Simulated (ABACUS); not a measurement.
# Te: 7 runs along one coordinate

System: Te (P3₁21, 3 atoms in the cell).
Method: Kohn-Sham DFT of a periodic cell, PBE, PseudoDojo NC SR 0.4.1 PBE standard, no spin polarisation (ABACUS 3.10.1).

The 7 runs differ only in the geometry, by an even scaling of the cell at fixed fractional positions. The structure derives from an entry of the Crystallography Open Database.

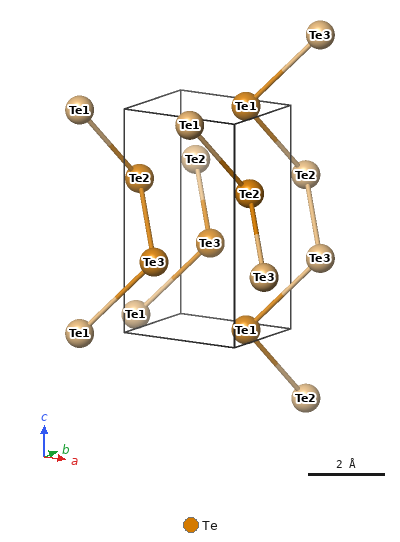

Figure 1. The structure of run 4 (ball-and-stick view of the cell of the calculation, seen slightly off an axis; neighbours outside the cell are drawn fainter; atoms are numbered from 1 in the order of the input).

### The input of run 4
```
INPUT_PARAMETERS
suffix              Te
calculation         scf
basis_type          lcao
pseudo_dir          ./
orbital_dir         ./
symmetry            1
dft_functional      pbe
ecutwfc             100
pseudo_rcut         10
nspin               1
nbands              29
ks_solver           genelpa
smearing_method     fd
smearing_sigma      0.00367493
scf_thr             1e-07
scf_nmax            100
mixing_type         broyden
mixing_beta         0.7
cal_force           1
cal_stress          1
out_mul             1
out_chg             1
out_pot             2
out_elf             1
```

### File STRU of run 4
```
ATOMIC_SPECIES
Te 127.6000 Te.upf

NUMERICAL_ORBITAL
Te_confined-atom_8au_2s2p2d.orb

LATTICE_CONSTANT
1.8897261246

LATTICE_VECTORS
4.4540000000 0.0000000000 0.0000000000
-2.2270000000 3.8572771485 0.0000000000
0.0000000000 0.0000000000 5.9240000000

ATOMIC_POSITIONS
Direct

Te
0.0
3
0.7310000000 0.7310000000 0.0000000000 1 1 1
0.0000000000 0.2690000000 0.6666666667 1 1 1
0.2690000000 0.0000000000 0.3333333333 1 1 1
```

### File KPT of run 4
```
K_POINTS
0
Gamma
7 7 5 0 0 0
```

Command:
```bash
OMP_NUM_THREADS=1 mpirun -np 4 abacus > log
```

Run 5 differs from it as follows:
```diff
-out_chg             1
-out_pot             2
-out_elf             1
-4.4540000000 0.0000000000 0.0000000000
--2.2270000000 3.8572771485 0.0000000000
-0.0000000000 0.0000000000 5.9240000000
+4.4834975484 0.0000000000 0.0000000000
+-2.2417487742 3.8828227747 0.0000000000
+0.0000000000 0.0000000000 5.9632329314
```

### Results, with one run withheld

```tsv
run	volume per atom (Å³)	free energy per atom, from the lowest run given (meV)	pressure (GPa)	gap on the mesh (eV)
1	31.890	79.71	6.99	0.60
2	32.568	53.31	5.50	0.62
3	33.247	32.93	4.16	0.63
4	33.925	17.95	2.95	0.63
5	34.604	?	?	?
6	35.282	1.91	0.90	0.64
7	35.961	0.00	0.03	0.64
```

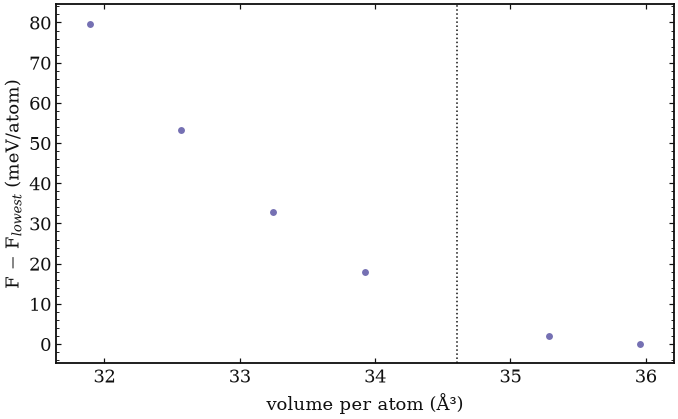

Figure 2. Free energy per atom of the runs given; the dotted line marks run 5.

Estimate the energy of run 5 from the others.

A cubic polynomial in V^(−2/3) (the Birch–Murnaghan form), fitted to the 6 runs given, misses them by at most 0.02 meV per atom. With x = V^(−2/3) − 0.09573 Å⁻², it reads F = 21.078 + 10663 x + 1.3667e+06 x² + 4.7157e+06 x³ (meV per atom). At run 5 it gives 7.76 meV per atom, and the run itself gives 7.74. The slope of the fit gives a pressure −dF/dV of 1.87 GPa there, and the run prints 1.87 GPa. The fit has no minimum inside this range. The gap on the mesh goes, without turning, from 0.60 eV in run 1 to 0.64 eV in run 7; run 5 has 0.64 eV. These are gaps of this functional on this mesh, which can miss the band edges; they aren't the measured gap.

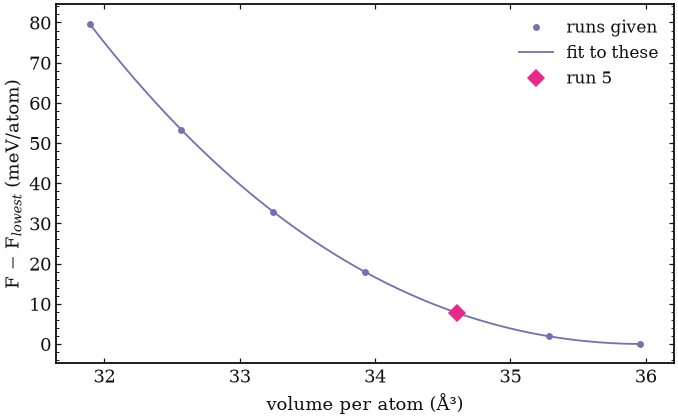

Figure 3. The fit and the withheld run.

### Some lines of the output (run 5)
```
[...]
                             Volume (A^3) = 103.812
 E_Fermi        0.6587878765         8.9632688939
 E_Fermi        0.6585887972         8.9605602808
 E_Fermi        0.6592051282         8.9689458940
 E_Fermi        0.6593225136         8.9705430053
 E_Fermi        0.6593734099         8.9712354848
 E_Fermi        0.6593832997         8.9713700413
 E_Fermi        0.6593844298         8.9713854180
 E_KS(sigma->0) -629.1212564090      -8559.6338200818
 E_Fermi        0.6593843970         8.9713849711
 final etot is -8559.633867 eV
 EFERMI = 8.9713849711 eV
 TOTAL-PRESSURE: 18.723405 KBAR
 !FINAL_ETOT_IS -8559.6338669765245868 eV
```

Notes: Points of doubt noted for this run: home made orbitals.

Wall times with 3 atoms in the input: PBE equation of state (6 runs), 4.2 to 5 s each; PBE single point, 4.7 s. They ran on 4 MPI ranks of Intel Xeon Platinum 8581C (Emerald Rapids). Each time covers all that its run computed. The hosts were shared with other jobs.
